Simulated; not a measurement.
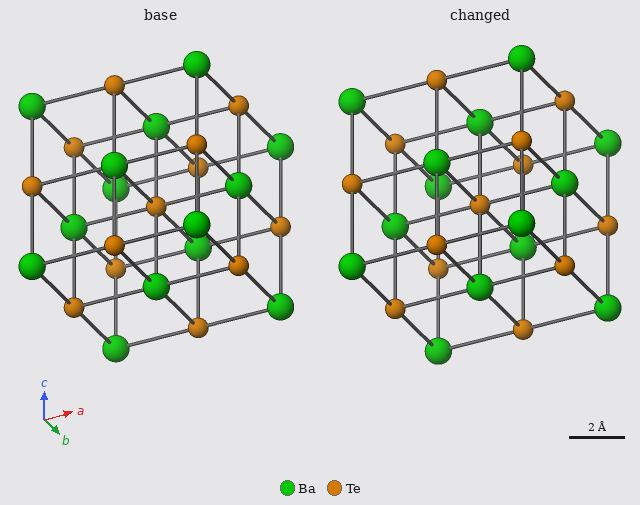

Left: a symmetric starting cell of BaTe. Right: the same structure after one change, at the same scale. A ball-and-stick model of the conventional cell (4 times the calculation's cell), seen from a free direction. Lengths and directions refer to the drawn axes.

Theory: DFT PBE, scalar-relativistic, plane waves, PAW. Settings: plane-wave cutoff 420 eV; k-point mesh 8 × 8 × 8; occupations gaussian; smearing width 0.02 eV; no spin polarisation.

Question: What was changed?

Answer: All lengths are scaled by +2.9 % (volume +9.1 %), the atoms keeping their fractional coordinates. No relaxation follows. The starting cell wasn't computed here and needn't be at equilibrium, so the pressure needn't be due to the change alone.

Question: And its effect?

Answer: Some distances before and after: Ba–Te 3.410 → 3.510 Å. The space group stays Fm-3m (No. 225). The pressure is 0.6 GPa (not all of it need come from the change, since the unchanged cell can be under pressure at this level too). All forces vanish by symmetry.

Timing: the PBE single point behind this (2 atoms in its input) needed 7.6 s (wall time) on one thread (processor not recorded). Command: `dft run input.yaml --threads 1 --pin off --max-ram 1331MiB --backend cpu --events-out ev --progress --plain --runs-dir out`. The program was a development build.
